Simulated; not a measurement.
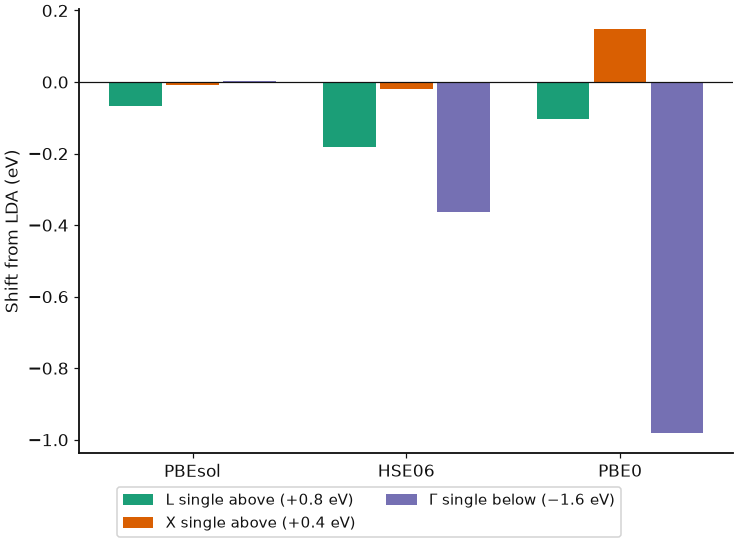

Levels near the Fermi level of fcc Cs, space group Fm-3m (No. 225), 1 atom in the primitive cell (cubic a = 7.897 Å), a metal, by four methods on one cell, as shifts from LDA. Each level is counted from the Fermi level of its run and named by k point, degeneracy (spin aside) and side; the legend gives its LDA energy.

Which method departs most from LDA, and how?

PBE0: it moves L single above by −0.10 eV, X single above by +0.15 eV and Γ single below by −0.98 eV. Exact exchange pushes filled levels down from the Fermi level and so widens the occupied bands. At these levels the other methods stay within 0.36 eV of LDA.

| method | L single above (eV) | X single above (eV) | Γ single below (eV) |
| --- | --- | --- | --- |
| LDA | 0.80 | 0.35 | −1.59 |
| PBEsol | 0.73 | 0.34 | −1.59 |
| HSE06 | 0.62 | 0.33 | −1.95 |
| PBE0 | 0.70 | 0.50 | −2.57 |

Settings. LDA: built-in PAW, 6×6×6 k mesh, 420 eV cutoff, Fermi-Dirac smearing of 0.05 eV. PBEsol: built-in PAW, 6×6×6 k mesh, 420 eV cutoff, Fermi-Dirac smearing of 0.05 eV. HSE06: built-in PAW, 4×4×4 k mesh in the self-consistent step, 420 eV cutoff, Fermi-Dirac smearing of 0.05 eV. PBE0: built-in PAW, 4×4×4 k mesh in the self-consistent step, 420 eV cutoff, Fermi-Dirac smearing of 0.05 eV. No run carries moments or holds spin-orbit coupling.

Spin-orbit coupling is left out, which matters for Cs. The PAW data sets were made with another functional. This isn't the form of Cs at room conditions, which is bcc. HSE06 and PBE0: the k mesh is thin for exact exchange. PBE0: unscreened exact exchange wrongly thins out the states at the Fermi level of a metal. The meshes or smearings differ, which moves the Fermi levels.

Cost: 4 timed runs behind this took 0.71 to 13 s of wall time each, on 2 threads of AMD EPYC 7R43 (Zen 3) or Arm Neoverse V2. Among them: PBEsol single point, 0.71 s; LDA single point, 1.9 s. Launch command: `dft run input.yaml --threads 2 --pin off --max-ram 5632MiB --backend cpu --events-out ev --progress --plain --runs-dir out`. The times give a sense of scale, and aren't a controlled comparison. The hosts were shared, and the program was a development build.
